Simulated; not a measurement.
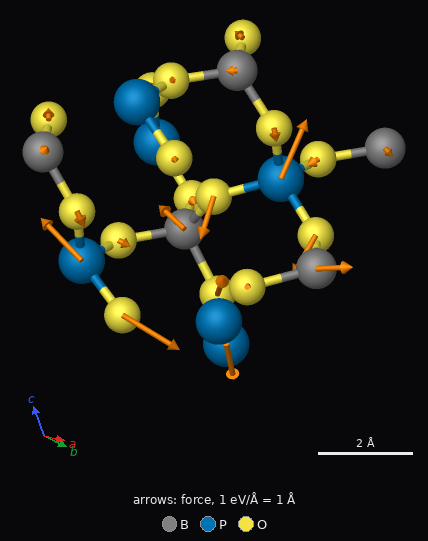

Starting geometry of a defect cell of composition B8P9O32 (cell charge +3) with the computed forces as orange arrows. Style: ball-and-stick. Shown: the atoms within 4.2 Å of the atom that moves most (axes of the cell of the calculation (origin shifted)), from a free direction.

Case: P interstitial, charge +3, atoms relaxed at the host's cell.

Method: DFT PBE, scalar-relativistic, plane waves, PAW. Set-up: plane-wave cutoff 420 eV; k-point mesh 2 × 2 × 2; occupations gaussian; smearing width 0.01 eV; no spin polarisation; atoms relaxed in a fixed cell; force threshold 0.025 eV/Å; at most 45 steps.

Q: What follows when this structure is relaxed?

A: It isn't relaxed: the largest force vector, on O atoms, is 1.44 eV/Å. The final displacements have little in common with the starting forces (cosine between the two patterns 0.27). Over 6 accepted moves (7 points after the start) the energy falls by 0.491 eV per cell of the calculation. Largest force component: 1.4 eV/Å at the start, 0.01 eV/Å at the end. The line search rejected the trial step at point 5 of the run, counted from 0. The largest moves, 0.22 Å, are those of O atoms. Largest moves by element: O 0.22 Å, P 0.10 Å, B 0.07 Å. The cell stays as it was. Near-neighbour distances that change, for instance: O–P 1.602 → 1.627 Å, O–P 1.558 → 1.582 Å, B–O 1.560 → 1.582 Å, B–O 1.471 → 1.490 Å. Bond angles that change, for instance: O–P–O 111.9° → 104.0°, O–B–O 106.3° → 99.5°, B–O–P 135.4° → 131.9°.

Limits of the set-up: the cell is charged, on a uniform background, and energies carry no finite-size correction.

Cost: the PBE relaxation behind this (49 atoms in its input) took 91 s (wall time) on 4 threads of Arm Neoverse V1, with a peak memory of 1.9 GiB. Command: `dft run input.yaml --threads 4 --pin off --max-ram 6144MiB --backend cpu --events-out ev --progress --plain --runs-dir out`. The machine was shared with other jobs. The program was a development build.
